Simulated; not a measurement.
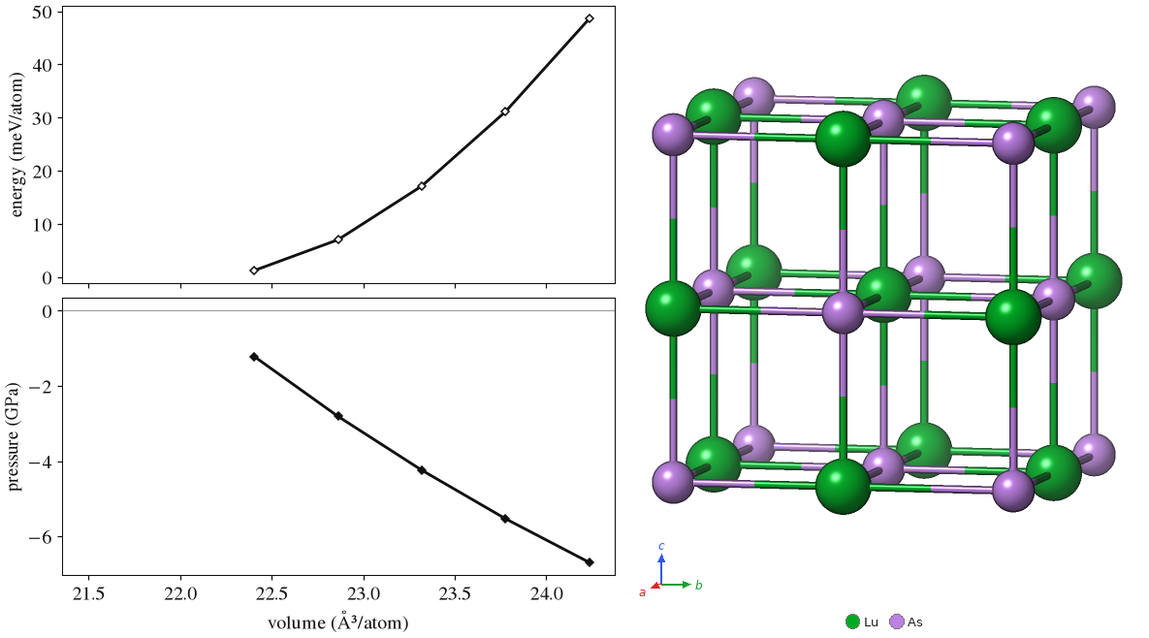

The plot gives the computed energy and pressure against volume for LuAs, space group Fm-3m (No. 225). The conventional cell is drawn beside the plot.

Cell as given: a = 4.014 Å, b = 4.014 Å, c = 4.014 Å, α = 60.00°, β = 60.00°, γ = 60.00°; 2 atoms.

How it was computed, with an electronic-structure code: plane-wave DFT, no spin polarisation; energies at scaled volumes of the given cell, shape and fractions fixed, counted from the fit's minimum, third-order Birch-Murnaghan fit. Level: PBEsol.

- k mesh: 8×8×8
- occupations: Fermi–Dirac
- smearing width: 0.05 eV
- potentials: built-in PAW
- wave cutoff: 420 eV
- density cutoff: 1680 eV

The points at volume 21.49 Å³/atom and 21.95 Å³/atom are left out of the plot. What values does the calculation give there?

```csv
volume (Å³/atom),energy (meV/atom),pressure (GPa)
21.49,4.48,2.48
21.95,0.23,0.54
```

The PBEsol equation of state behind this (2 atoms in its input) needed 9.5 s of wall time on 2 threads of Intel Xeon Platinum 8375C (Ice Lake). The host was shared, and the program was a development build.
